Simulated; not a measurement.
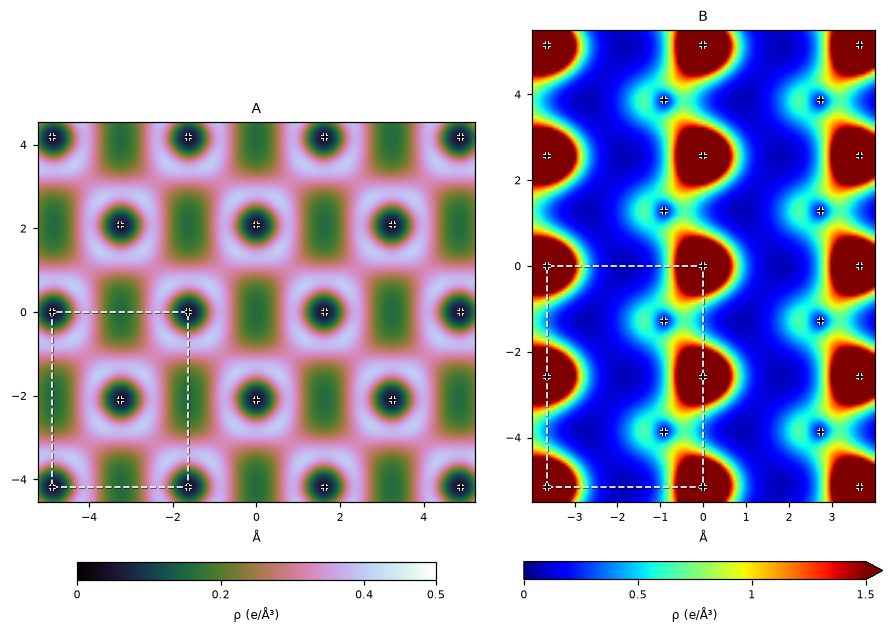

The valence pseudo-density of 2 systems, each on a plane through atoms (crosses mark nuclei in the plane).

All numbers below come from Kohn-Sham DFT of a periodic cell, RPBE, built-in PAW.

System 1: BN, the (110) plane of the conventional cell. Space group F-43m; a cell that goes back to a database of computed crystals (as listed there, or changed since), not necessarily the ambient phase.

```cif
data_structure
_symmetry_space_group_name_H-M 'P 1'
_symmetry_Int_Tables_number 1
_cell_length_a 3.6438
_cell_length_b 3.6438
_cell_length_c 3.6438
_cell_angle_alpha 90.000
_cell_angle_beta 90.000
_cell_angle_gamma 90.000
_cell_volume 48.38
loop_
_atom_site_label
_atom_site_type_symbol
_atom_site_fract_x
_atom_site_fract_y
_atom_site_fract_z
_atom_site_occupancy
N1 N 0.25000 0.75000 0.25000 1
N2 N 0.75000 0.75000 0.75000 1
N3 N 0.75000 0.25000 0.25000 1
N4 N 0.25000 0.25000 0.75000 1
B1 B 0.50000 0.50000 0.00000 1
B2 B 0.00000 0.50000 0.50000 1
B3 B 0.00000 0.00000 0.00000 1
B4 B 0.50000 0.00000 0.50000 1
```

System 2: Si, the (101) plane of the conventional cell. Space group I4/mmm; a cell that goes back to a database of computed crystals (as listed there, or changed since), not necessarily the ambient phase; computed pressure about 5 GPa in this cell.

```xyz
2
Lattice="3.2538 0.0000 0.0000 0.0000 3.2538 0.0000 0.0000 0.0000 2.6407" Properties=species:S:1:pos:R:3 pbc="T T T"
Si    0.0000    0.0000    0.0000
Si    1.6269    1.6269    1.3203
```

Q: Match each panel to its system.

A: Panel A is system 2, Si: the plane holds Si. Si–Si (2.65 Å): ρ at the midpoint is about 0.32 e/Å³. Panel B is system 1, BN: the plane holds N and B. B–N (1.58 Å): the density is about 1.4 e/Å³ at the midpoint.

Wall times: RPBE band structure, 1.1 s; RPBE cell relaxation (2 atoms), 3.5 s. They ran on 2 threads of Arm Neoverse V2. Launch command: `dft run input.yaml --threads 2 --pin off --max-ram 5632MiB --backend cpu --events-out ev --progress --plain --runs-dir out`. Each time covers all that its run computed. The hosts were shared, so the times are rough. The program was a development build.
